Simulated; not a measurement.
Input

```
crystal:
  lattice:
    - [0.0, 0.0, -6.9050500627]
    - [0.0, -7.2854831521, 0.0]
    - [-6.3094134886, 3.6427415761, 0.0]
  atoms:
    - { symbol: Bi, position: [0.4998315608, 0.3333333333, 0.0] }
    - { symbol: In, position: [0.4998315608, 0.0, 0.3333333333] }
    - { symbol: In, position: [0.4998315608, 0.6666666667, 0.6666666667] }
    - { symbol: In, position: [0.9998315608, 0.3333333333, 0.3333333333] }
    - { symbol: In, position: [0.9998315608, 0.0, 0.6666666667] }
    - { symbol: In, position: [0.9998315608, 0.6666666667, 0.0] }
    - { symbol: P, position: [0.1251674392, 0.3333333333, 0.0] }
    - { symbol: P, position: [0.1251674392, 0.0, 0.3333333333] }
    - { symbol: P, position: [0.1251674392, 0.6666666667, 0.6666666667] }
    - { symbol: P, position: [0.6251674392, 0.3333333333, 0.3333333333] }
    - { symbol: P, position: [0.6251674392, 0.0, 0.6666666667] }
    - { symbol: P, position: [0.6251674392, 0.6666666667, 0.0] }
  host:
    lattice:
      - [4.2062756591, 0.0, 0.0]
      - [-2.1031378295, 3.6427415761, 0.0]
      - [0.0, 0.0, 6.9050500627]
    atoms:
      - { symbol: In, position: [0.6666666667, 0.3333333333, 0.5001684392] }
      - { symbol: In, position: [0.3333333333, 0.6666666667, 0.0001684392] }
      - { symbol: P, position: [0.6666666667, 0.3333333333, 0.8748325608] }
      - { symbol: P, position: [0.3333333333, 0.6666666667, 0.3748325608] }
basis:
  ecutwfc: 420
  xc_grid: 2
kpoints:
  mp_grid: { grid: [3, 3, 3], shift: [0.0, 0.0, 0.0] }
hamiltonian:
  xc: pbe
scf:
  occupations: { method: gaussian, width: 0.01 }
output:
  forces: true
  stress: false
  eigenvalues: true
  charged_corrections:
    defect_position: [0.49983156, 0.33333333, 0.0]
    epsilon: [[13.8952, 0.0, 0.0], [0.0, 13.8952, 0.0], [0.0, 0.0, 14.9082]]
  write_density: true
  write_potential: true
  elf: true
  volumetric_format: npy
relax:
  adjacent_minimum: "off"
  f_tol: 0.025
  max_steps: 45
```

Launched as:

```sh
dft run input.yaml --threads 4 --pin off --max-ram 10240MiB --backend cpu --events-out ev --progress --plain --runs-dir out
```

The fields are those of the run's last geometry, not of the input's.

All numbers below come from DFT PBE, scalar-relativistic, plane waves, PAW.

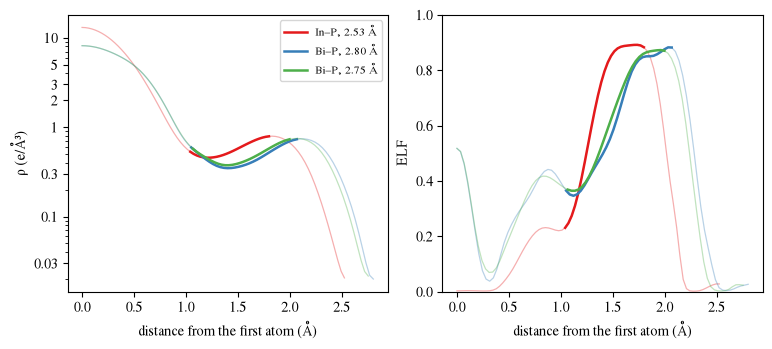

In5BiP6 (cell with a defect). Valence charge density (pseudo) and electron localisation function along straight lines between neighbouring atoms. Thin, pale parts lie inside the atomic spheres.

The density is the valence pseudo-density of a PAW calculation; it isn't the true density close to the nuclei.

### Compare the contacts.

In–P (2.53 Å): ρ is about 0.46 e/Å³ halfway; the ELF peaks at about 0.90 in the valence shell of P, 0.8 Å from its nucleus, and is about 0.55 at the midpoint.
Bi–P (2.80 Å): ρ at the midpoint is about 0.35 e/Å³; the ELF peaks at about 0.90 in the valence shell of P, 0.8 Å from its nucleus, and drops to about 0.35 between the two atoms.
Bi–P (2.75 Å): ρ at the midpoint is about 0.38 e/Å³; the ELF peaks at about 0.85 in the valence shell of P, 0.8 Å from its nucleus, and drops to about 0.35 between the two atoms.

A run of the PBE relaxation behind this (12 atoms in its input) took 39 s of wall time on 4 threads of Arm Neoverse V1, with a peak memory of 0.81 GiB. The machine was shared, and the program was a development build.
